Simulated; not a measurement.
System: AlN, space group P6_3mc (No. 186).

Starting cell:
```xyz
4
Lattice="3.1130 0.0000 0.0000 -1.5565 2.6959 0.0000 0.0000 0.0000 4.9810" Properties=species:S:1:pos:R:3 pbc="T T T"
Al    1.5565    0.8986    2.4905
Al    0.0000    1.7973    0.0000
N     1.5565    0.8986    4.3833
N     0.0000    1.7973    1.8928
```

Calculation: plane-wave DFT, no spin polarisation; energies at scaled volumes of the given cell, shape and fractions fixed, counted from the fit's minimum, third-order Birch-Murnaghan fit. Level: PBE with D4.

```
       setting        value
        k mesh      10×10×6
   occupations  Fermi–Dirac
smearing width      0.05 eV
    potentials   built-in PAW
   wave cutoff       420 eV
density cutoff      1680 eV
```

What does the calculation give for the energy against volume? The volume takes the values 9.82, 10.03, 10.24, 10.45, 10.66, 10.87, 11.08 Å³/atom.

A third-order Birch–Murnaghan fit gives V0 = 10.40 Å³/atom, B0 = 202 GPa and B′ = 3.9. The energy is 22.16 meV/atom at volume 9.82 Å³/atom and 25.05 meV/atom at 11.08 Å³/atom; the lowest computed point is at volume 10.45 Å³/atom (0.15 meV/atom), in a single well.

| volume (Å³/atom) | energy (meV/atom) |
| --- | --- |
| 9.82 | 22.16 |
| 10.03 | 8.71 |
| 10.24 | 1.57 |
| 10.45 | 0.15 |
| 10.66 | 3.90 |
| 10.87 | 12.35 |
| 11.08 | 25.05 |

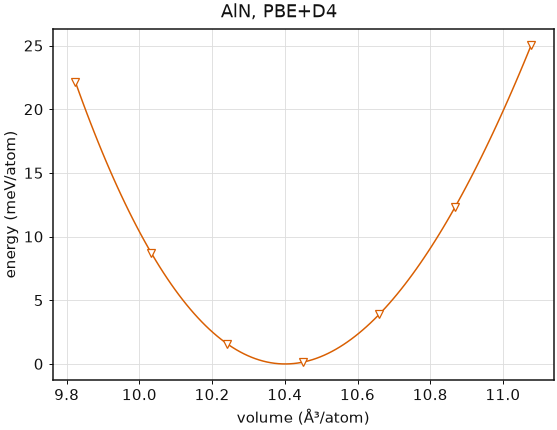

Note: the atomic fractions, and in a volume scan the shape, are frozen while scaling, which makes layered, chain and framework solids too stiff.

The PBE+D4 equation of state behind this (4 atoms in its input) took 10 s of wall time on 2 threads of Arm Neoverse V2. The host was shared with other jobs. The program was a development build.
